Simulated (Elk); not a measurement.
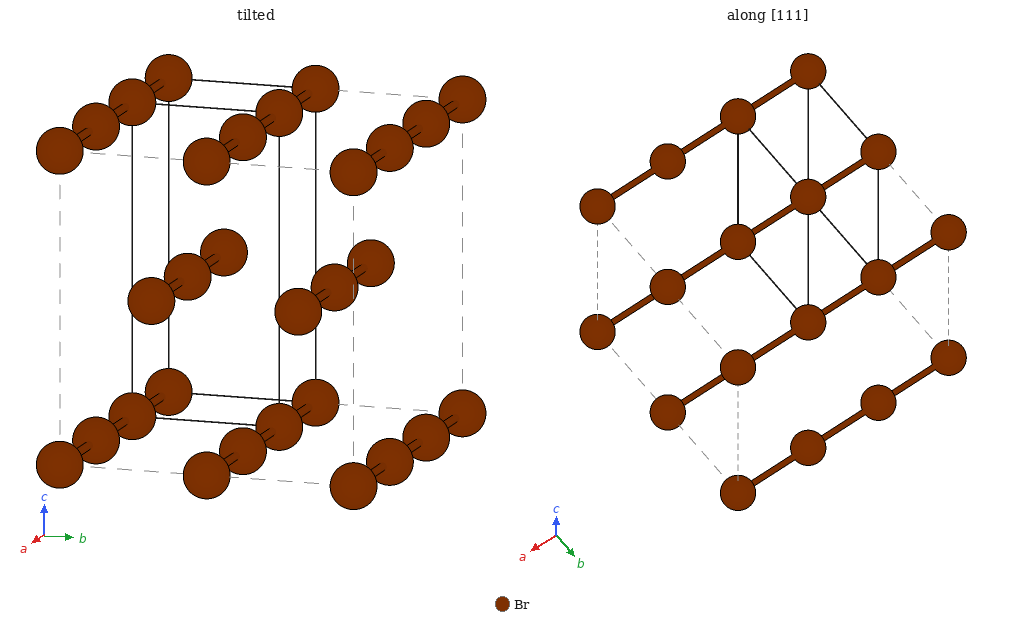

We look at a ball-and-stick model of the crystal slightly off an axis and along [111]. Shown are 3×2×1 repeats of the conventional unit cell, one of them outlined in solid lines. Cell: a = 2.574 Å, b = 3.440 Å, c = 7.156 Å, α = 90.00°, β = 90.00°, γ = 90.00°.

Characterise what is shown.

- The element is bromine.
- The symmetry is that of Immm (No. 71), on a body-centred orthorhombic lattice.
- The cell holds two atoms.
- Br bonds to two Br in a linear arrangement at about 2.6 Å.
- The bonds build Br chains along [100].

The starting point was a structure listed in the Materials Project. Earlier steps of the study may have refined or changed the cell and positions. It was run through Elk as a DFT input.

Run time: the Elk run behind this took 72 s on one thread of Arm Neoverse N1. The command was `OMP_NUM_THREADS=1 elk`. The host was shared with other jobs.
